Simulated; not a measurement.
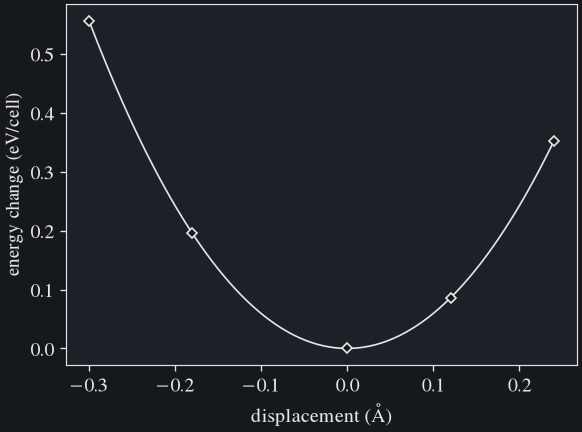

The figure shows the energy change against displacement for Mo, space group Im-3m (No. 229).

The given structure:
```
CELL_PARAMETERS angstrom
-3.16044 -3.16044 3.16044
-3.16044 3.16044 -3.16044
3.16044 -3.16044 -3.16044
ATOMIC_POSITIONS crystal
Mo 0.50000 0.50000 0.50000
Mo 0.00000 0.50000 0.50000
Mo 0.50000 0.00000 0.50000
Mo 0.00000 0.00000 0.50000
Mo 0.50000 0.50000 0.00000
Mo 0.00000 0.50000 0.00000
Mo 0.50000 0.00000 0.00000
Mo 0.00000 0.00000 0.00000
```

Calculation: one atom of a crystal moved along a line, all else fixed, by plane-wave density functional theory with PAW datasets, free energies less that of the undisturbed cell, pressure positive in compression; scalar-relativistic. Level: PBE, no spin polarisation.

```
       setting                              value
   wave cutoff                             420 eV
        k mesh                           14×14×14
   occupations                           Gaussian
smearing width                            0.15 eV
       k shift             (0, 0, 0) (mesh steps)
         start                            relaxed
    moved atom                                  1
     direction  (1, 0, 0) (Cartesian unit vector)
```

From this curve and the settings, what does the calculation give for the force along the direction (sum over moved atoms) and pressure at the same points?

The force along the direction (sum over moved atoms) falls from 3.82 eV/Å at displacement −0.30 Å to −3.00 eV/Å at 0.24 Å, and changes sign near 0.00 Å. The pressure goes from 2.416 GPa at displacement −0.30 Å to 1.606 GPa at 0.24 Å, not monotonically, with a low of 0.168 GPa at 0.00 Å.

| displacement (Å) | force along the direction (sum over moved atoms) (eV/Å) | pressure (GPa) |
| --- | --- | --- |
| −0.30 | 3.82 | 2.416 |
| −0.18 | 2.21 | 0.975 |
| 0.00 | 0.00 | 0.168 |
| 0.12 | −1.45 | 0.526 |
| 0.24 | −3.00 | 1.606 |

Timing: 5 of the runs behind this (PBE single point; inputs of 8 atoms) took 23 to 61 s of wall time each (median 58 s), on one thread of Intel Xeon 6975P-C (Granite Rapids). Launch command: `dft run input.yaml --threads 1 --pin off --max-ram 2560MiB --backend cpu --events-out ev --progress --plain --runs-dir out`. The hosts were shared, and the program was a development build.
